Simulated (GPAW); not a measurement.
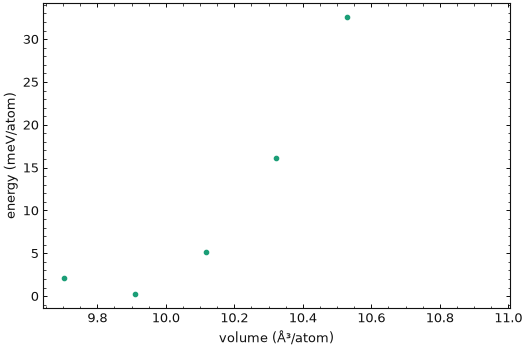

The plot gives the computed energy against volume for TiO, space group P-62m (No. 189).

Cell as given: a = 4.989 Å, b = 4.989 Å, c = 2.873 Å, α = 90.00°, β = 90.00°, γ = 120.00°; 6 atoms.

How it was computed, with GPAW 26.7.0: PAW DFT in plane waves, on a grid or in atomic orbitals, no spin polarisation; energies at scaled volumes of the given cell, shape and fractions fixed, counted from the fit's minimum, third-order Birch-Murnaghan fit. Level: LDA.

k mesh 4×4×6; occupations Fermi–Dirac; smearing width 0.05 eV; potentials GPAW PAW data sets (gpaw data 1.2.1); wave cutoff 800 eV; program settings basis pw.

The points at volume 10.74 Å³/atom and 10.94 Å³/atom are left out of the plot. What values does the calculation give there?

| volume (Å³/atom) | energy (meV/atom) |
| --- | --- |
| 10.74 | 54.00 |
| 10.94 | 79.79 |

Caveats: the atomic fractions, and in a volume scan the shape, are frozen while scaling, which makes layered, chain and framework solids too stiff.

The LDA equation of state behind this (6 atoms in its input) needed 7.8 min (wall time) on one thread of Arm Neoverse V1. The host was shared with other jobs, which can slow a run.
